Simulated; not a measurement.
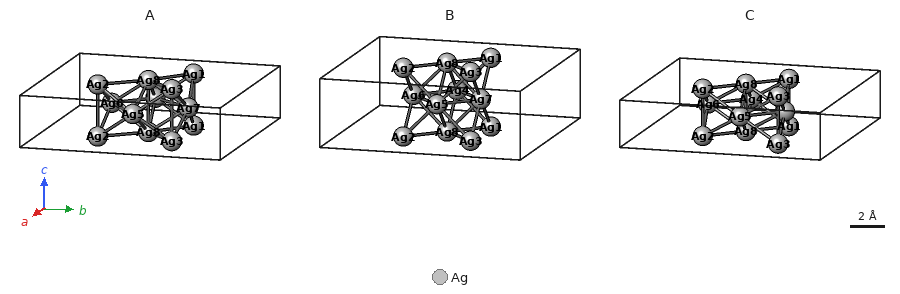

3 geometries from one relaxation of a wire of composition Ag, in shuffled order. Style: ball-and-stick. Shown: the cell of the calculation, with the vacuum cut short, slightly off an axis.

Case: wire along [0 0 1], 8 atoms a period.

Level of theory: DFT PBE, scalar-relativistic, plane waves, PAW. Settings: plane-wave cutoff 420 eV; k-point mesh 1 × 1 × 13; occupations gaussian; smearing width 0.05 eV; no spin polarisation; cell relaxed at fixed a, b, alpha, beta, gamma; force threshold 0.02 eV/Å; at most 45 steps.

Q: Order the frames from highest to lowest energy.

A: B, A, C. They are steps 0, 6, 20, at +1.738 eV per cell of the calculation, +0.571 eV per cell of the calculation relative to the last. Over 17 accepted moves (20 points after the start) the energy falls by 1.738 eV per cell of the calculation. The largest force component goes from 0.53 to 0.00047 eV/Å. The line search rejected the trial steps at points 9, 18 of the run, counted from 0. The SCF was repeated once at an unchanged geometry on a basis and grid sized afresh for the cell, which shifted the energy by 10.4 meV per cell of the calculation at most. The largest move relative to the centre of the atoms is that of Ag3, 0.92 Å. Along the periodic axis the drawn cell goes c 4.147 → 2.853 Å (−31.2 %). Near-neighbour distances that change, for instance: Ag1–Ag1 4.147 → 2.853 Å, Ag4–Ag7 2.932 → 4.078 Å, Ag3–Ag8 2.932 → 3.994 Å, Ag3–Ag5 2.932 → 2.841 Å. Bond angles that change, for instance: Ag4–Ag1–Ag7 60.0° → 90.8°, Ag4–Ag1–Ag4 90.0° → 59.8°, Ag1–Ag4–Ag8 120.0° → 90.3°. Cost: 5.8 min on 4 threads of Intel(R) Xeon(R) Processor @ 2.70GHz, on a shared host, peak memory 1.7 GiB.

Limits of the set-up: the k-point mesh may be coarse for a cell with partly filled bands.
